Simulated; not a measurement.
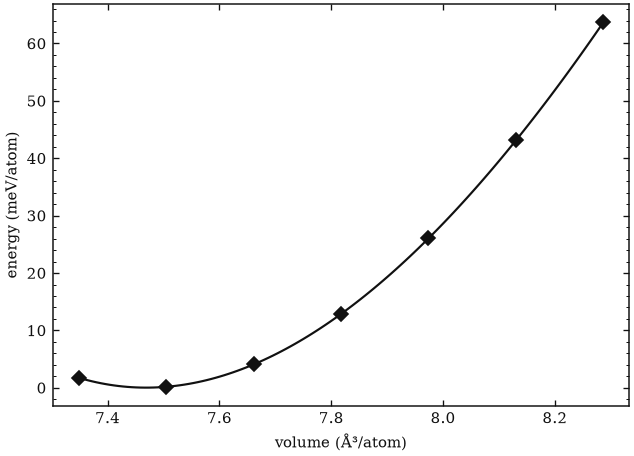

The picture above shows the energy against volume for CrB₂, space group P6/mmm (No. 191).

Cell as given: a = 2.970 Å, b = 2.970 Å, c = 3.070 Å, α = 90.00°, β = 90.00°, γ = 120.00°; 3 atoms.

Computed with an electronic-structure code: plane-wave DFT, collinear spins; energies at scaled volumes of the given cell, shape and fractions fixed, counted from the fit's minimum, third-order Birch-Murnaghan fit. Level: PBEsol, collinear spin.

```csv
setting,value
k mesh,10×10×9
occupations,Fermi–Dirac
smearing width,0.05 eV
potentials,built-in PAW
wave cutoff,420 eV
density cutoff,1680 eV
```

This calculation gives: equilibrium volume 7.47 Å³/atom and bulk modulus 275 GPa.

Now the level changes from PBEsol to r2SCAN. The second calculation uses wave cutoff 500.0 eV. What happens?

The equilibrium volume rises from 7.47 to 7.86 Å³/atom (+5.2 %) and the bulk modulus falls from 275 to 242 GPa (−12 %).

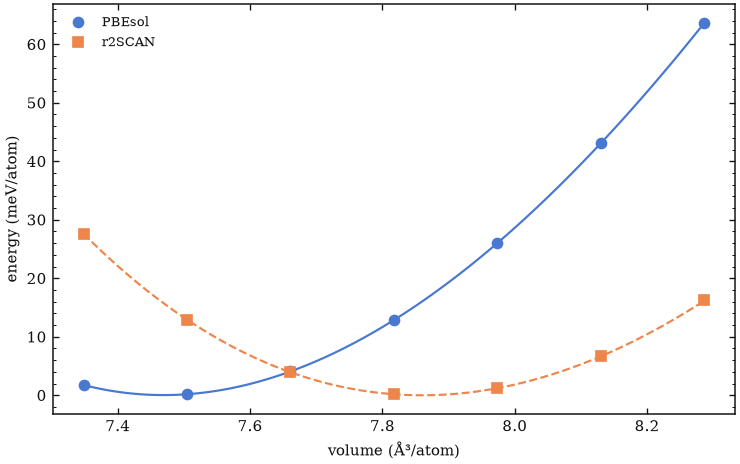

The two results together.

For PBEsol, limits of the calculation: the atomic fractions, and in a volume scan the shape, are frozen while scaling, which makes layered, chain and framework solids too stiff.

For r2SCAN, limits of the calculation: state may lie high; the atomic fractions, and in a volume scan the shape, are frozen while scaling, which makes layered, chain and framework solids too stiff.

V0 and the bulk modulus come from third-order Birch–Murnaghan fits.

Wall time of the runs with 3 atoms in the input: PBEsol single point (7 runs), 3.7 to 5.7 s each; r2SCAN single point (7 runs), 7.1 to 10 s each; PBEsol equation of state, 31 s; r2SCAN equation of state, 60 s. They ran on 2 threads of Intel Xeon at 2.7 GHz. Each time covers all that its run computed. The hosts were shared, so the times are rough. The program was a development build.
